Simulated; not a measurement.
# Run report: LiBr, geometry relaxation

The run: geometry relaxation of LiBr (Fm-3m, 2 atoms in the cell). Method and program: DFT LDA, scalar-relativistic, plane waves, PAW, no spin polarisation.

The structure derives from an entry of the Crystallography Open Database. Figures and captions count atoms from 1; the log counts them from 0 in places.

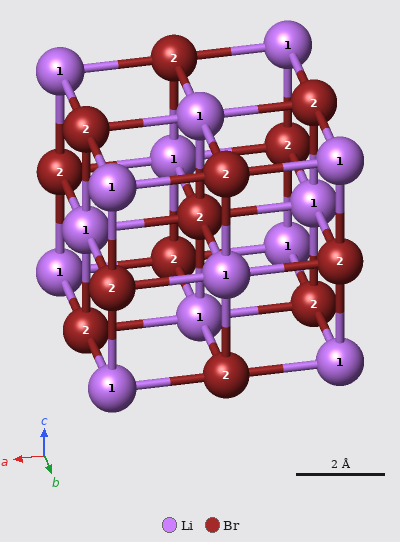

*The starting structure (ball-and-stick view of the cell 4 times as large as that of the calculation, set on its symmetry axes, seen at an oblique angle; atoms are numbered from 1 in the order of the input).*

Near neighbours in the crystal (not all of them lie inside the picture): Li has 6 Br at 2.65 Å; Br has 6 Li at 2.65 Å.

## Input file
```yaml
crystal:
  lattice:
    - [0.0, 2.6541103313, 2.6541103313]
    - [2.6541103313, 0.0, 2.6541103313]
    - [2.6541103313, 2.6541103313, 0.0]
  atoms:
    - { symbol: Li, position: [0.0, 0.0, 0.0] }
    - { symbol: Br, position: [0.5, 0.5, 0.5] }
basis:
  ecutwfc: 520.0
kpoints:
  mp_grid: { grid: [8, 8, 8] }
hamiltonian:
  xc: lda
  pseudopotentials: { kind: paw }
scf:
  occupations: { method: gaussian, width: 0.02 }
output:
  forces: true
  stress: true
  eigenvalues: true
relax:
  adjacent_minimum: "off"
  f_tol: 0.005
  max_steps: 80
  cell: { stress_tol: 0.05 }
```

Launched with:
```bash
dft run input.yaml --threads 1 --pin off --max-ram 2048MiB --backend cpu --events-out ev --progress --plain --runs-dir out
```

## What the program printed
```
Engine: dft, aarch64-unknown-linux-gnu
Pseudopotentials: kind: paw
Pseudopotential: Li, paw, valence charge 3, recommended cutoff 420 eV (normal), Li.paw
Pseudopotential: Br, paw, valence charge 7, recommended cutoff 420 eV (normal), Br.paw
Functional definition: SPW92
  exchange = slater_x
  correlation = pw_c
Crystal: 2 atoms, lattice volume = 37.393 Å³
Basis set: ecut = 520 eV, 965 PW (Γ)
Bands: 9, of which v1, the nominal top of the filled ones, is band 5 counted from 1 (4 counted from 0)
Symmetry: 48 space group operations
Space group: Fm-3m (ITA 225), of the structure as read, at distance tolerance 3.3e-5 Å
k-points: 29 of 512
Non-local potential: Li, projectors of the file, l = 0: 3, l = 1: 2, l = 2: 1
Non-local potential: Br, projectors of the file, l = 0: 2, l = 1: 2, l = 2: 2
PAW form: soft (Blöchl's): semilocal exchange-correlation on the pseudo side does not see the compensation charge
PAW frozen core: Br, regenerated for the run's functional, and the local potential with it (the file was generated under x = pbe(κ = 0.804, μ = 0.2195149727645171), c = pbe(β = 0.06672455060314922))
PAW one-centre angular grid: Li, 110 points (default); XC on 64 Gauss nodes
PAW one-centre angular grid: Br, 110 points (default); XC on 64 Gauss nodes
Initial density: superposition of atomic densities (neutral atoms: chi_scale 0, normalization atom), corrected by the library's trained network
Initial wavefunctions: pseudopotential atomic-orbital guess
Functional: x = slater, c = lda
SCF iter   1: F=—  HF=-2898.683145 eV  |F-HF|=—  |Δ(HF+E_count)|=         —  Δρ=5.16e-3  dr2=4.23e-3  ethr=1.77e-3  ⟨swp⟩=5.1  Hψ=1949  notcnv=0
preconditioner: auto → none  [insulator: Δε(μ)=5.158 eV  Ē_g=13.291 eV  σ=0.020 eV  W_gap=1.00  n_scr=8 (ndim 8)  ℏωp=17.2 eV  f_vac=0.000  D(μ)=0.00/eV (n_scr^D=0)  ε∞_Penn≈2.7]
SCF iter   2: F=—  HF=-2898.678977 eV  |F-HF|=—  |Δ(HF+E_count)|=   4.17e-3  Δρ=2.34e-3  dr2=9.26e-4  ethr=4.23e-5  ⟨swp⟩=2.0  Hψ=749  notcnv=0
SCF iter   3: F=—  HF=-2898.678160 eV  |F-HF|=—  |Δ(HF+E_count)|=   8.17e-4  Δρ=1.69e-4  dr2=5.05e-6  ethr=9.26e-6  ⟨swp⟩=2.0  Hψ=493  notcnv=0
SCF iter   4: F=—  HF=-2898.678161 eV  |F-HF|=—  |Δ(HF+E_count)|=   1.43e-6  Δρ=2.98e-5  dr2=5.84e-7  ethr=5.05e-8  ⟨swp⟩=2.4  Hψ=360  notcnv=0
iter 5 did not close the SCF: its close was put off for the readings that it lacked (scf_convergence_deferred on its scf_iter line)
SCF iter   5: F=-2898.678161 eV  HF=-2898.678161 eV  |F-HF|=5.32e-10  |Δ(HF+E_count)|=   2.25e-7  Δρ=5.60e-6  dr2=3.35e-9  ethr=5.84e-9  ⟨swp⟩=2.0  Hψ=363  notcnv=0
SCF iter   6: F=-2898.678161 eV  HF=-2898.678161 eV  |F-HF|=4.09e-12  |Δ(HF+E_count)|=  1.80e-10  Δρ=1.16e-6  dr2=1.57e-10  ethr=3.35e-11  ⟨swp⟩=2.7  Hψ=915  notcnv=0
SCF 1 converged in 6 iterations: F = -2898.678161 eV  dr2 = 1.57e-10
  greatest PAW one-centre occupation: 1.000 electrons in one spin orbital (limit 2), on the Li atom at site 0 (counted from 0), in its partial waves of l = 0
relax step   1: F+E_penalty+E_count = -2898.67816079 eV  Δ(F+E_penalty+E_count) = +0.000e0 eV  max|allowed force component| = 6.927e-30 eV/Å  Δτ_max = 0.0000 Å  P = +0.036 GPa  Ω = 37.393 Å³  (6 SCF iters, dr2 threshold 1.00e-7 eV, accepted)
Initial density: handed on by an earlier stage of this run
Initial wavefunctions: pseudopotential atomic-orbital guess (no wavefunctions were taken with the density)
iter 1 solved again at ethr=9.18e-9 eV; its pass at ethr=3.10e-3 eV (dr2=9.18e-7 eV) is discarded
SCF iter   1: F=—  HF=-2898.678161 eV  |F-HF|=—  |Δ(HF+E_count)|=         —  Δρ=1.21e-6  dr2=1.77e-10  ethr=9.18e-9  ⟨swp⟩=4.4  Hψ=2931  notcnv=0
preconditioner: auto → none  [insulator: Δε(μ)=5.155 eV  Ē_g=13.291 eV  σ=0.020 eV  W_gap=1.00  n_scr=8 (ndim 8)  ℏωp=17.2 eV  f_vac=0.000  D(μ)=0.00/eV (n_scr^D=0)  ε∞_Penn≈2.7]
SCF iter   2: F=—  HF=-2898.678161 eV  |F-HF|=—  |Δ(HF+E_count)|=   1.11e-9  Δρ=5.58e-7  dr2=3.46e-11  ethr=1.77e-12  ⟨swp⟩=3.3  Hψ=497  notcnv=0
SCF iter   3: F=-2898.678161 eV  HF=-2898.678161 eV  |F-HF|=4.55e-13  |Δ(HF+E_count)|=  6.37e-12  Δρ=6.50e-8  dr2=9.50e-13  ethr=1.00e-12  ⟨swp⟩=7.8  Hψ=1501  notcnv=0
SCF 2 converged in 3 iterations: F = -2898.678161 eV  dr2 = 9.50e-13
relax step   2: F+E_penalty+E_count = -2898.67816079 eV  Δ(F+E_penalty+E_count) = -8.640e-12 eV  max|allowed force component| = 7.708e-30 eV/Å  Δτ_max = 0.0000 Å  P = +0.036 GPa  Ω = 37.393 Å³  stress off target by 3.61e-2 GPa  SCF on the basis re-selected at this cell (its energy is not comparable with the rows above)  (3 SCF iters)
```

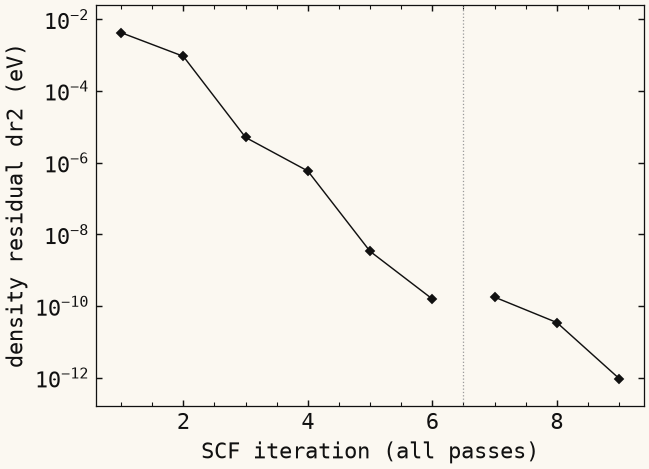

*Convergence of the self-consistent field: density residual dr2 against the SCF iteration. The dotted lines part the SCF passes of the relaxation: geometry steps, rejected trials and re-solves on a re-selected basis.*

The passes take 6 and 3 iterations.

```
basis re-selected at this cell: Δ(F+E_penalty+E_count) = -8.640e-12 eV, ΔP = -0.000 GPa vs the last step (what re-selecting the basis moved, of the pressure what is left beyond the Pulay correction that the steps carried, after the strain that the cell walked since its last selection, with what the two solves' SCF thresholds leave and, on support functions, any second-order correction that the steps lacked; it is no measure of the basis error at this ecutwfc). This SCF's stress stands 3.61e-2 GPa from its target on what of the cell is left free (relax.cell.stress_tol is 5.00e-2 GPa) and its largest allowed force component is 7.71e-30 eV/Å (relax.f_tol is 5.00e-3 eV/Å): within both
SCF converged after 3 iterations
Free energy (F): -2898.678161 eV
Harris-Foulkes:  -2898.678161 eV  (|F-HF|=4.55e-13)
Internal energy: -2898.678161 eV  (E = F + TS)
E sigma→0 (E₀):  -2898.678161 eV
Fermi energy:    5.360025 eV
--- Per-component energies (eV) ---
  E_band       = -94.630369
  E_kinetic    = 157.243949
  E_local      = -293.130281  (includes V_loc(G=0)·N_el)
  E_nonlocal   = 38.994164
  E_hartree    = 73.112415
  E_xc         = -273.157107
  E_vxc        = -120.349478  (∫ρ·V_xc dr)
  E_paw        = -2179.184881  (= ΣΔE_a)
  E_vpaw       = -23.613461  (= ΣTr[D̂ρ^β])
  E_aug_tail   = -0.000103  (compensation charges beyond the density's cutoff)
  E_ewald      = -422.762827
  E_core_change = 0.206511  (= ΣΔE_core)
  E_smearing   = -0.000000  (= −TS)
  E_closure    = -0.000000  (closes the sum)
  Σ components = -2898.678161   (vs F -2898.678161, Δ=0.00e0)
--- Forces (eV/Å), atoms counted from 1 ---
  atom   1  Li    -0.00000000    -0.00000000     0.00000000
  atom   2  Br     0.00000000    -0.00000000    -0.00000000
  max |Σ_I F_I| component: 1.51e-29 eV/Å
--- Stress (GPa, compression-positive) ---
        0.036058       0.000000       0.000000
       -0.000000       0.036058       0.000000
        0.000000       0.000000       0.036058
  P = ⅓ Tr σ = 0.0361 GPa (0.361 kbar)
--- Band table (eV; the first three rows and the last of 29) ---
  k-point 0: bands = ["-40.4051", "-11.1112", "2.7824", "2.7824", "2.7824", "7.9376", "13.2453", "13.2453", "13.2453"]
  k-point 1: bands = ["-40.4048", "-11.0307", "2.0838", "2.7306", "2.7306", "8.4830", "12.5066", "13.0912", "13.0912"]
  k-point 2: bands = ["-40.4040", "-10.8246", "0.7962", "2.6144", "2.6144", "8.7761", "11.8831", "11.8831", "12.8009"]
  k-point 28: bands = ["-40.4022", "-10.2440", "0.1694", "0.1694", "1.4097", "11.0328", "11.3066", "12.3615", "12.3615"]
--- Relaxed structure (1 steps of the walk, 1 accepted, 1 SCFs on fresh bases) ---
  F+E_penalty+E_count = -2898.67816079 eV   max|allowed force component| = 7.708e-30 eV/Å   (the final SCF, on the basis selected at the relaxed cell)
  cell:  # Å, volume = 37.3927 Å³
    - [0.0, 2.6541103313, 2.6541103313]
    - [2.6541103313, 0.0, 2.6541103313]
    - [2.6541103313, 2.6541103313, 0.0]
  atoms:
    - { symbol: Li, position: [0.0, 0.0, 0.0] }
    - { symbol: Br, position: [0.5, 0.5, 0.5] }
```

## Trajectory as extended XYZ (Å, eV, eV/Å), 2 frames, from step=1 to step=2
```
2
Lattice="0.0000 2.6541 2.6541 2.6541 0.0000 2.6541 2.6541 2.6541 0.0000" Properties=species:S:1:pos:R:3:forces:R:3 step=1 energy=-2898.67816 pressure_GPa=0.04
Li    0.0000    0.0000    0.0000    0.0000   0.0000   0.0000
Br    2.6541    2.6541    2.6541    0.0000   0.0000   0.0000
2
Lattice="0.0000 2.6541 2.6541 2.6541 0.0000 2.6541 2.6541 2.6541 0.0000" Properties=species:S:1:pos:R:3:forces:R:3 step=2 energy=-2898.67816 pressure_GPa=0.04
Li    0.0000    0.0000    0.0000    0.0000   0.0000   0.0000
Br    2.6541    2.6541    2.6541    0.0000   0.0000   0.0000
```

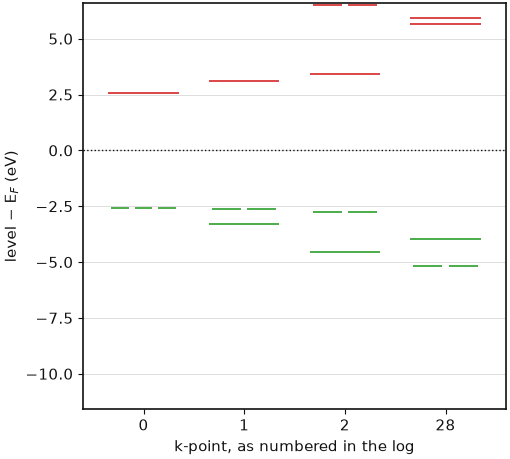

*Kohn–Sham levels near the Fermi level (dotted) at the few k-points that the log prints; levels within 0.02 eV of each other stand side by side.*

Among these points the highest filled and lowest empty levels are 5.16 eV apart, which is the gap on the mesh.

## Key numbers

- outcome: converged
- space group (tolerance 0.01 Å): Fm-3m (225)
- electrons treated: 10
- free energy: −2898.6782 eV
- Fermi energy: 5.360 eV
- gap on the k-point mesh: 5.16 eV
- pressure: 0.04 GPa
- final volume: 37.39 Å³
- largest force (length of the vector) at the end: under 0.001 eV/Å
- final cell: a = 3.753 Å, b = 3.753 Å, c = 3.753 Å, α = 60.00°, β = 60.00°, γ = 60.00°
- hardware: 1 thread of Arm Neoverse N1, 98 GiB of memory available, shared host
- wall time: 3.7 s
- peak memory: 0.28 GiB
